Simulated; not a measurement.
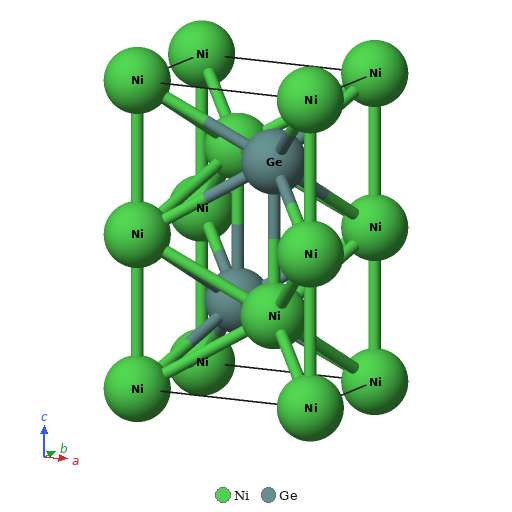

System: Ni₂Ge, space group P6_3/mmc (No. 194). The picture shows the cell.

The given structure:
```yaml
crystal:
  lattice:
    - [3.97196, 0.00000, 0.00000]
    - [-1.98598, 3.43982, 0.00000]
    - [0.00000, 0.00000, 5.01406]
  atoms:
    - { symbol: Ni, position: [0.66667, 0.33333, 0.25000] }
    - { symbol: Ni, position: [0.33333, 0.66667, 0.75000] }
    - { symbol: Ni, position: [0.00000, 0.00000, 0.00000] }
    - { symbol: Ni, position: [0.00000, 0.00000, 0.50000] }
    - { symbol: Ge, position: [0.66667, 0.33333, 0.75000] }
    - { symbol: Ge, position: [0.33333, 0.66667, 0.25000] }
```

Input of one of the runs behind the figure:
```
crystal:
  lattice:
    - [3.9719628403, 0.0, 0.0]
    - [-1.9859814201, 3.4398207225, 0.0]
    - [0.0, 0.0, 5.0140594296]
  atoms:
    - { symbol: Ni, position: [0.6666666667, 0.3333333333, 0.25] }
    - { symbol: Ni, position: [0.3333333333, 0.6666666667, 0.75] }
    - { symbol: Ni, position: [0.0, 0.0, 0.0] }
    - { symbol: Ni, position: [0.0, 0.0, 0.5] }
    - { symbol: Ge, position: [0.6666666667, 0.3333333333, 0.75] }
    - { symbol: Ge, position: [0.3333333333, 0.6666666667, 0.25] }
basis:
  ecutwfc: 420
kpoints:
  mp_grid: { grid: [12, 12, 8] }
hamiltonian:
  xc: pbesol
scf:
  occupations: { method: gaussian, width: 0.1 }
output:
  forces: true
  stress: true
  eigenvalues: true
```

Launched with:
```bash
dft run input.yaml --threads 1 --pin off --max-ram 2560MiB --backend cpu --events-out ev --progress --plain --runs-dir out
```

Method: energy, stress and cell of a relaxed crystal along a series of strains, atoms and what the cell freedom names relaxed within the symmetry; stress is positive in compression; plane waves with PAW datasets, Γ-centred k mesh; energies extrapolated to zero smearing. Level: PBEsol, no spin polarisation.

- wave cutoff: 420 eV
- k mesh: 12×12×8
- occupations: Gaussian
- smearing width: 0.1 eV
- strain kind: uniaxial along a
- cell freedom: lengths b and c free, angles held

Describe the result: the energy change, stress xx and volume change against strain. The strain takes the values −3, −2, −1, 0, 1, 2, 3 %.

The energy rises on both sides of the starting structure, which is therefore a minimum along this path. The energy change is 4.23 meV/atom at strain −3 % and 4.83 meV/atom at 3 %; the lowest computed point is at strain 0 % (0.00 meV/atom). The stress xx falls from 3.85 GPa at strain −3 % to −4.70 GPa at 3 %, and changes sign near 0 %. The volume change rises from −0.42 % at strain −3 % to 0.86 % at 3 %.

```
strain (%)  energy change (meV/atom)  stress xx (GPa)  volume change (%)
        -3                      4.23             3.85              -0.42
        -2                      1.93             2.70              -0.33
        -1                      0.50             1.44              -0.20
         0                      0.00             0.00               0.00
         1                      0.52            -1.50               0.25
         2                      2.12            -3.09               0.53
         3                      4.83            -4.70               0.86
```

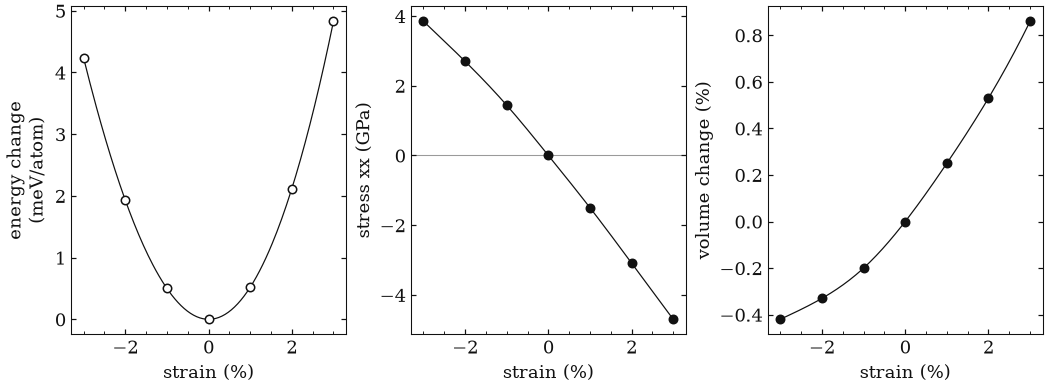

Note: no spin polarisation, a magnetic state may lie lower.

Wall time of the runs with 6 atoms in the input: PBEsol single point, 20 s on one thread of Arm Neoverse V2; PBEsol cell relaxation (6 runs), 3.3 to 7.8 min each on one thread of virtual AMD Turin (Zen 5). This isn't a like-for-like benchmark. The hosts were shared, so the times are rough. The program was a development build.
